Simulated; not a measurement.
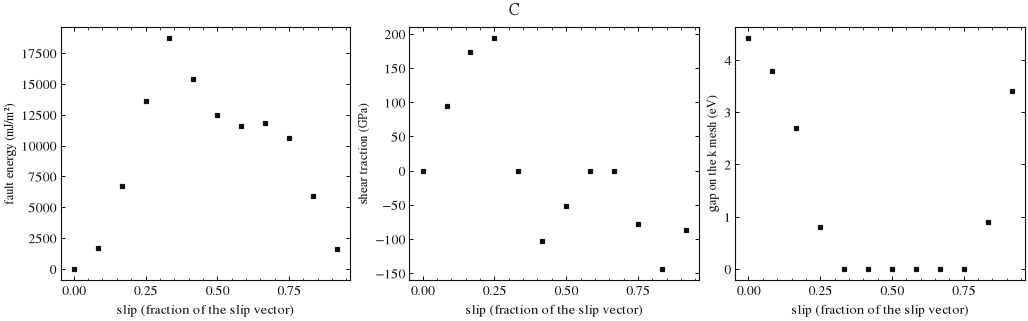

The figure shows the fault energy, shear traction and gap on the k mesh against slip for C, space group Fd-3m (No. 227).

The given structure:
```xyz
12
Lattice="1.7801 -1.7801 0.0000 1.7801 0.0000 -1.7801 7.1206 7.1206 7.1206" Properties=species:S:1:pos:R:3 pbc="T T T"
C     4.3022    0.7420    0.7420
C     0.7420    0.7420    0.7420
C     4.3022    2.5221    2.5221
C     7.8625    4.3022    4.3022
C     7.8625    2.5221    2.5221
C     7.8625    6.0824    6.0824
C     5.1923    1.6320    1.6320
C     5.1923   -0.1481   -0.1481
C     5.1923    3.4122    3.4122
C     8.7526    5.1923    5.1923
C     5.1923    5.1923    5.1923
C     1.6320   -0.1481   -0.1481
```

Calculation: rigid slide of a crystal across a plane by tilting cell vector c, one fault a cell, unrelaxed, by plane-wave density functional theory with PAW datasets, free energies less that of the undisturbed cell; scalar-relativistic. Level: r2SCAN, no spin polarisation.

- wave cutoff: 500 eV
- k mesh: 10×10×2
- occupations: Gaussian
- smearing width: 0.05 eV
- k shift: (0, 0, 0) (mesh steps)
- start: relaxed
- height of the cut: 0 (fraction of cell vector c)
- slip vector: (1, 1) (multiples of cell vectors a and b)

### How high is the barrier to slip, and is there a metastable fault?

The highest fault energy among the points, a lower bound to the barrier to rigid slip along this vector, is 18700 mJ/m² at slip 0.333; a local minimum of 11600 mJ/m² at slip 0.583 lies on this line, which needn't make it a metastable fault.

### Read off the course of the shear traction.

It goes from 0 GPa at slip 0.0000 to −86 GPa at 0.9167, not monotonically, with a high of 193 GPa at 0.2500 and a low of −144 GPa at 0.8333.

Note: gap closes along the scan on a mesh chosen for the insulator.

The computed values:

```
slip (fraction of the slip vector)  fault energy (mJ/m²)  shear traction (GPa)  gap on the k mesh (eV)
                            0.0000                   0.0                     0                   4.413
                            0.0833                1715.0                    95                   3.796
                            0.1667                6713.3                   174                   2.700
                            0.2500               13645.9                   193                   0.806
                            0.3333               18692.7                     0                   0.000
                            0.4167               15370.2                  -103                   0.000
                            0.5000               12482.4                   -51                   0.000
                            0.5833               11594.3                    -1                   0.000
                            0.6667               11829.9                     0                   0.000
                            0.7500               10647.0                   -78                   0.000
                            0.8333                5937.4                  -144                   0.901
                            0.9167                1609.6                   -86                   3.413
```

Cost: 12 of the runs behind this (r2SCAN single point; inputs of 12 atoms) needed 5.7 to 16 s of wall time each (median 11 s), on 2 threads of Arm Neoverse V1. Launch command: `dft run input.yaml --threads 2 --pin off --max-ram 5120MiB --backend cpu --events-out ev --progress --plain --runs-dir out`. The hosts were shared with other jobs. The program was a development build.
